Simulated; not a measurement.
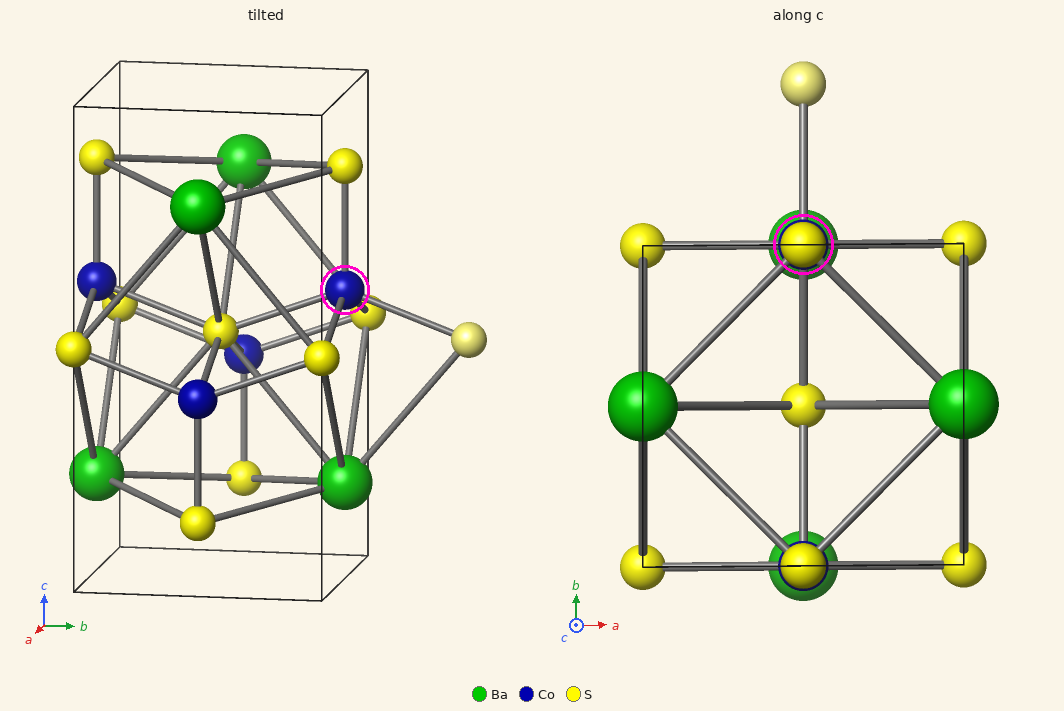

Drawn in the ball-and-stick manner and seen slightly off an axis and along the c axis. Thin lines show the unit cell, with boundary atoms drawn in all their periodic places. The neighbours of the ringed atom that lie outside the box are added in fainter colours.

Cell dimensions are a = 4.612 Å, b = 4.616 Å, c = 9.020 Å, α = 90.00°, β = 90.00°, γ = 89.57°.

Pairs joined by sticks: Ba–S up to 4.16 Å, Co–S up to 3.00 Å (cut-off distances).

**Count the atoms and give the formula.**

BaCoS₂. The cell holds 2 Ba, 2 Co, 4 S, counting shared atoms by their share.

**What element is marked by the ring, and how is it coordinated?**

It is a cobalt atom, bonded to five S at about 2.3 to 2.5 Å.

**Is the bonded network molecular, chain-like, layered or three-dimensional?**

With all bonds counted the structure is a three-dimensional framework. Leaving out the bonds to Ba, what remains is CoS2 layers parallel to (001).

Where the cell comes from: a structure as deposited in the Crystallography Open Database, scaled to 102.8 % of the listed volume. No relaxation was applied. The program was used for an electronic-structure calculation on it.

The run behind this (8 atoms in its input) needed 3.6 min of wall time on one thread (processor not recorded). The program was a development build.
